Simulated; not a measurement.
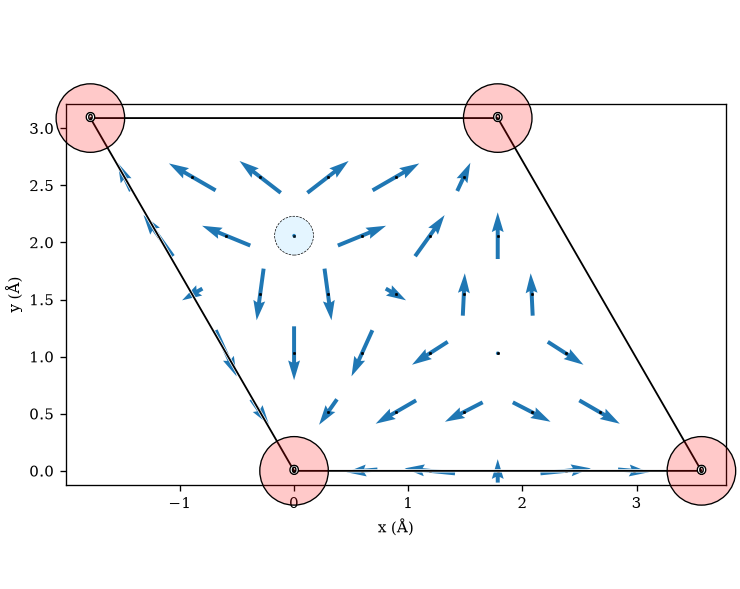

Ag on a HfO₂(111) slab cut from the Fm-3m phase, its upper half relaxed before the scan (6 atoms of substrate and one adsorbate in a 1 × 1 cell). Ag is moved over the surface cell; relaxed at each place: the height of the adsorbate's atoms; substrate rigid; the origin of the map has the adsorbate above O6. Places are given modulo a cell vector. The map is drawn in real space over the plane of the surface. Grid: 6 × 6 points; 10 points were computed and 26 follow by symmetry. With one adsorbate in each 1 × 1 cell, its nearest image is 3.6 Å away, so neighbouring adsorbates interact. These are results of DFT PBEsol, scalar-relativistic, plane waves, PAW, not measurements. Settings: cutoff 420 eV, k-mesh 9×9×1, gaussian smearing 0.05 eV, spin-polarised.

Drawn: dots at the grid points, arrows along the force (downhill), their lengths compressed, labelled circles for the atoms of the top layer and small ones for the second layer, the outline of one cell of the plane.

The arrows alone are given. Where is the energy lowest?

Answer. The arrows converge at the top site over a surface O atom, (0/6, 0/6) of the cell vectors (read from the interpolated surface).

The energy map of the same scan:

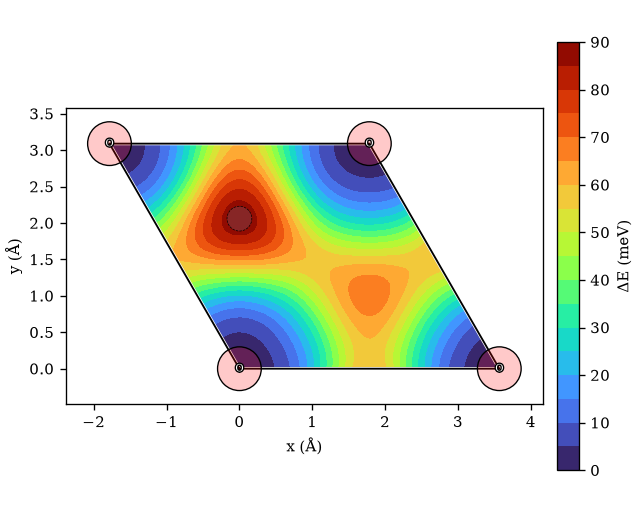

Energies are in meV, from the lowest grid point; between grid points the surface is interpolated.

PAW datasets: the set soft_1.

Time and hardware: the run behind this (7 atoms in its input) needed 8.4 min on 2 threads of AMD EPYC 9R45 (Zen 5). Command: `dft run input.yaml --threads 2 --pin off --max-ram 6144MiB --backend cpu --events-out ev --progress --plain --runs-dir out`. The host was shared, so the time is rough. The program was a development build.
